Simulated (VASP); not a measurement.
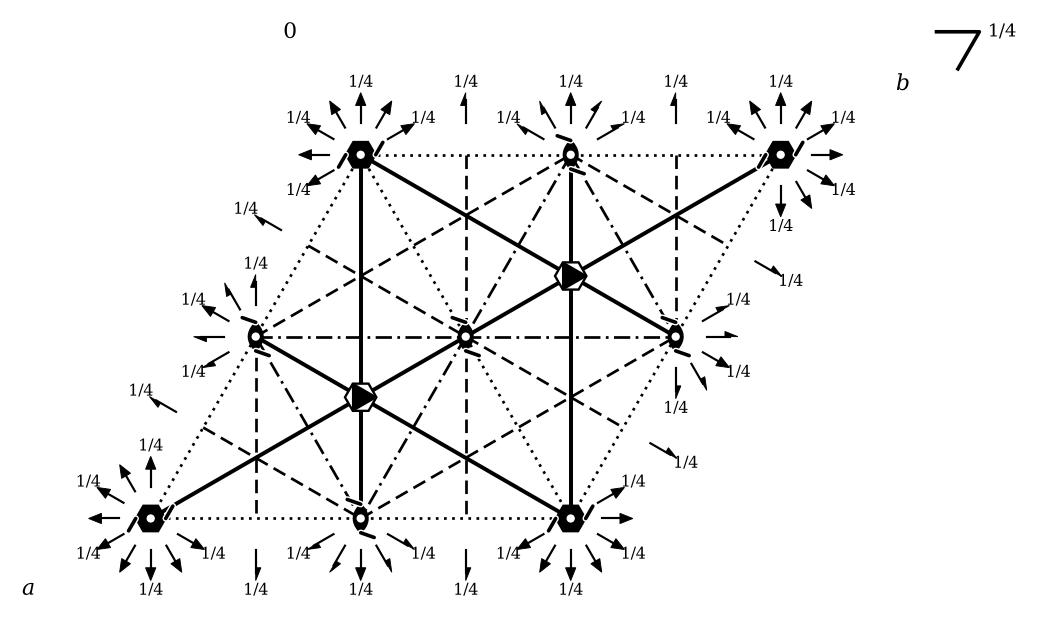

Symmetry elements of a space group, projected down c, computed from the operations of a computed or model structure of composition Ti3GeC2.

Symbols follow the International Tables: origin at the upper left, the third axis towards the viewer; heavy, dashed, dotted, dash-dotted and dash-dot-dot lines are mirror, in-plane glide, out-of-plane glide, diagonal (n; with arrows d) and double (e) glide planes seen edge on; arrows at the rim are 2 (full head) and 2₁ (half head) axes in the plane; the corner sign is a plane parallel to the page; fractions are heights. Handed screw axes carry their printed symbol instead of tails.

### Which space group is it?

P6_3/mmc, No. 194; primitive hexagonal, point group 6/mmm, 24 general positions a cell.

### List the elements shown.

−6 axes along c at (1/3, 2/3), (2/3, 1/3); 6₃ axes along c at (0, 0); 2₁ axes along c at (0, 1/2), (1/2, 0), (1/2, 1/2); inversion centres at (0, 0), (0, 1/2), (1/2, 0), (1/2, 1/2); mirror planes holding c and [1 2 0] or [2 1 0] or [−1 1 0]; in-plane glide planes holding c and [1 2 0] or [2 1 0] or [−1 1 0]; c glide planes normal to a*, at x = 0; n glide planes normal to a*, at x = 1/2; c glide planes normal to b*, at y = 0; n glide planes normal to b*, at y = 1/2; c glide planes holding c and [1 1 0]; diagonal glide planes holding c and [1 1 0]; a mirror plane normal to c at height 1/4; 2 axes along [1 1 0] at height 0; 2 axes along [1 2 0] at height 1/4; 2 axes along [2 1 0] at height 1/4; 2 axes along [−1 1 0] at height 1/4; 2 axes along a at height 0; 2 axes along b at height 0; 2₁ axes along [1 1 0] at height 0; 2₁ axes along [1 2 0] at height 1/4; 2₁ axes along [2 1 0] at height 1/4; 2₁ axes along [−1 1 0] at height 1/4; 2₁ axes along a at height 0; 2₁ axes along b at height 0. Heights repeat every half period; positions are (a, b) fractions, modulo 1.

### Write the general positions (in any order).

x, y, z; −x, −y, −z; x−y, x, z+1/2; −x+y, −x, −z+1/2; −y, x−y, z; y, −x+y, −z; −x, −y, z+1/2; x, y, −z+1/2; −x+y, −x, z; x−y, x, −z; y, −x+y, z+1/2; −y, x−y, −z+1/2; −y, −x, −z+1/2; y, x, z+1/2; −x, −x+y, −z; x, x−y, z; −x+y, y, −z+1/2; x−y, −y, z+1/2; y, x, −z; −y, −x, z; x, x−y, −z+1/2; −x, −x+y, z+1/2; x−y, −y, −z; −x+y, y, z

Run time: the PBE single point behind this (12 atoms in its input) took 6.4 min of wall time on one MPI rank of Intel Xeon Platinum 8488C (Sapphire Rapids). Command: `mpirun -np 1 vasp_std > vasp.out`. The host was shared, so the time is rough.
